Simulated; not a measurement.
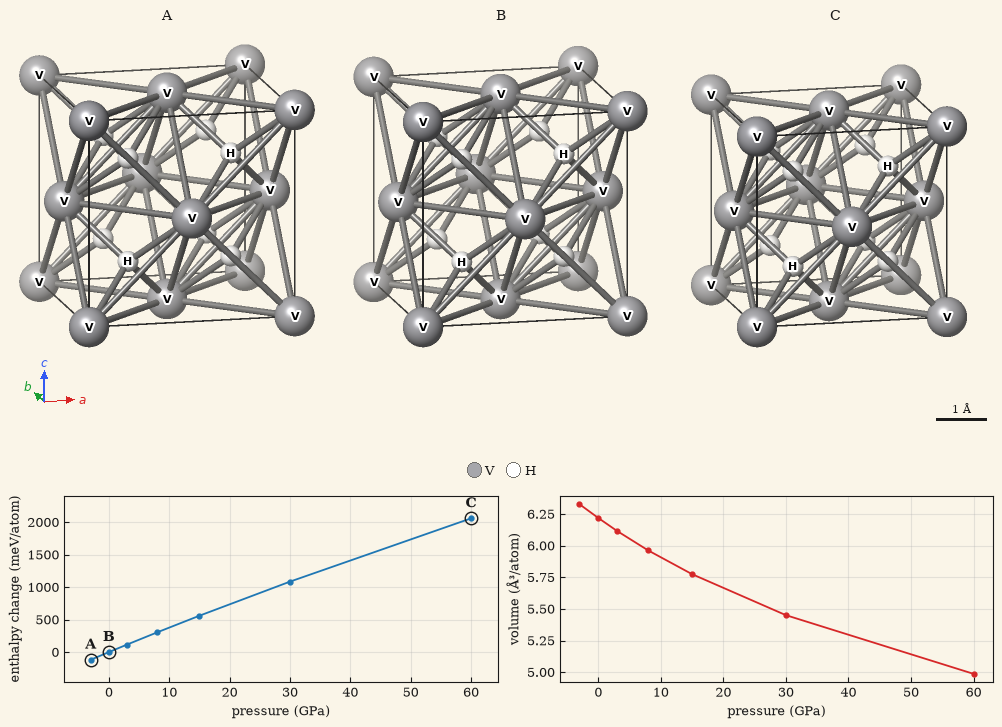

Members of a series of calculations on a crystal of VH2 (set up in Fm-3m), marked on the first curve. The picture is a ball-and-stick view of the conventional cell (4 times the calculation's cell), seen slightly off an axis. Lengths and directions refer to the drawn axes.

Theory: DFT PBE, scalar-relativistic, plane waves, PAW. Set-up: plane-wave cutoff 420 eV; occupations gaussian; smearing width 0.1 eV; no spin polarisation. The k-mesh is chosen for each cell (16×16×16, 18×18×18).

Question: Describe the series.

Answer: The structure is relaxed at several pressures. A (pressure −3.0 GPa): enthalpy change −117 meV/atom, volume 6.33 Å³ per atom. B (pressure 0.0 GPa): enthalpy change 0.0 meV/atom, volume 6.22 Å³ per atom. C (pressure 60.0 GPa): enthalpy change 2059 meV/atom, volume 4.99 Å³ per atom. The rest compares A with C. The volume changes by −21.2 %, with a = b = c 4.234 → 3.911 Å (−7.6 %). Some distances before and after: V–V 2.994 → 2.766 Å, H–V 1.834 → 1.694 Å.

Cost: 7 of the runs behind this (inputs of 3 atoms) needed 1.7 to 20 s of wall time each (median 16 s), on 1 to 4 threads of AMD EPYC 9R45 (Zen 5), where recorded. Of these: PBE cell relaxation, 1.7 s on 4 threads. Some hosts were shared, and the program was a development build.
